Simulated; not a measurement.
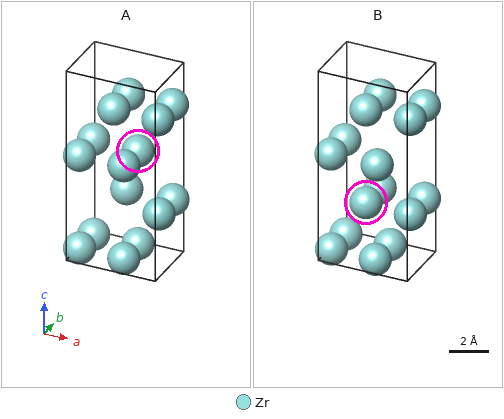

The two relaxed end points of a path for a defect cell of composition Zr with a Zr vacancy (15 atoms in the cell). The picture is a spheres-only view of the reduced simulation cell (origin moved), seen slightly off an axis. The moving atom is ringed, with any periodic copies. Lengths and directions refer to the drawn axes.

Theory: DFT, PAW plane waves, PBE.

Input
```yaml
crystal:
  lattice:
    - [3.22264509, 5.58178504, 0.0]
    - [-3.22264509, 5.58178504, 0.0]
    - [0.0, 0.0, 10.264212]
  atoms:
    - { symbol: Zr, position: [0.16391925, 0.17498491, 0.12463143] }
    - { symbol: Zr, position: [0.32970534, 0.33504201, 0.37680061] }
    - { symbol: Zr, position: [0.34056842, 0.33352122, 0.87554953] }
    - { symbol: Zr, position: [0.17314894, 0.66735619, 0.12513702] }
    - { symbol: Zr, position: [0.33777438, 0.83567625, 0.37450977] }
    - { symbol: Zr, position: [0.16491671, 0.66840698, 0.62678345] }
    - { symbol: Zr, position: [0.33388646, 0.83225639, 0.8778797] }
    - { symbol: Zr, position: [0.66999563, 0.16462982, 0.12412844] }
    - { symbol: Zr, position: [0.83046514, 0.33799227, 0.37173142] }
    - { symbol: Zr, position: [0.65783923, 0.17022741, 0.61982994] }
    - { symbol: Zr, position: [0.82787296, 0.33945037, 0.87480232] }
    - { symbol: Zr, position: [0.66371031, 0.67064673, 0.12664275] }
    - { symbol: Zr, position: [0.83544823, 0.8294631, 0.3730556] }
    - { symbol: Zr, position: [0.6724475, 0.66194656, 0.62472284] }
    - { symbol: Zr, position: [0.83384252, 0.82332295, 0.87337562] }
kpoints:
  mp_grid: { grid: [3, 3, 2] }
magnetization:
  spin_polarized: false
scf:
  occupations: { method: gaussian, width: 0.1 }
hamiltonian:
  pseudopotentials: { kind: paw }
  xc: pbe
basis:
  ecutwfc: 420
neb:
  images: 3
  relax_end_points: true
  climbing: true
  f_tol: 0.1
  max_iterations: 40
  order_check: false
  final_atoms:
    - { symbol: Zr, position: [0.16391925, 0.17498491, 0.12463143] }
    - { symbol: Zr, position: [0.32970534, 0.33504201, 0.37680061] }
    - { symbol: Zr, position: [0.34056842, 0.33352122, 0.87554953] }
    - { symbol: Zr, position: [0.17314894, 0.66735619, 0.12513702] }
    - { symbol: Zr, position: [0.17042049, 1.16084775, 0.62350827] }
    - { symbol: Zr, position: [0.16491671, 0.66840698, 0.62678345] }
    - { symbol: Zr, position: [0.33388646, 0.83225639, 0.8778797] }
    - { symbol: Zr, position: [0.66999563, 0.16462982, 0.12412844] }
    - { symbol: Zr, position: [0.83046514, 0.33799227, 0.37173142] }
    - { symbol: Zr, position: [0.65783923, 0.17022741, 0.61982994] }
    - { symbol: Zr, position: [0.82787296, 0.33945037, 0.87480232] }
    - { symbol: Zr, position: [0.66371031, 0.67064673, 0.12664275] }
    - { symbol: Zr, position: [0.83544823, 0.8294631, 0.3730556] }
    - { symbol: Zr, position: [0.6724475, 0.66194656, 0.62472284] }
    - { symbol: Zr, position: [0.83384252, 0.82332295, 0.87337562] }
```

Command:
```bash
dft run input.yaml --threads 4 --pin off --max-ram 8192MiB --backend cpu --events-out ev --progress --plain --runs-dir out
```

**What barrier does the band find between them, and by what path?**

The barrier is about 0.58 eV in both directions, with image 2 at the top; the ends have the same energy. It is a vacancy jump: a nearby atom moves into the empty site and leaves its own site empty. A Zr atom travels furthest, 3.07 Å from end to end, roughly along [−1 −3 −2], on a straight line. At the highest image its nearest neighbour (Zr) is 3.01 Å away, against 3.15 Å at the start, and the surrounding atoms stand up to 0.29 Å off the mean of their end positions. The band converged in 4 iterations. The largest component of the band force went from 1 to 0.052 eV/Å. The climbing image converged on the top of the path. Its curvatures weren't checked. The force threshold of 0.1 eV/Å is loose, so the barrier is approximate.

Energies of the converged images:

```
image  path (Å)  E (eV)
    0      0.00   0.000
    1      0.85   0.326
    2      1.72   0.579
    3      2.58   0.328
    4      3.43   0.000
```

The geometry at the top of the path:

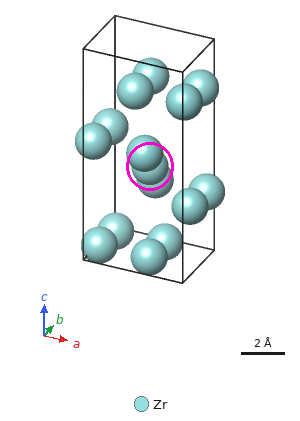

Limits of the set-up: the periodic images lie only 6.4 Å apart, so the values are limited by the cell's size.

The run took 4.1 min on 4 threads of Arm Neoverse V2, with other jobs on the host, peak memory 2.1 GiB.
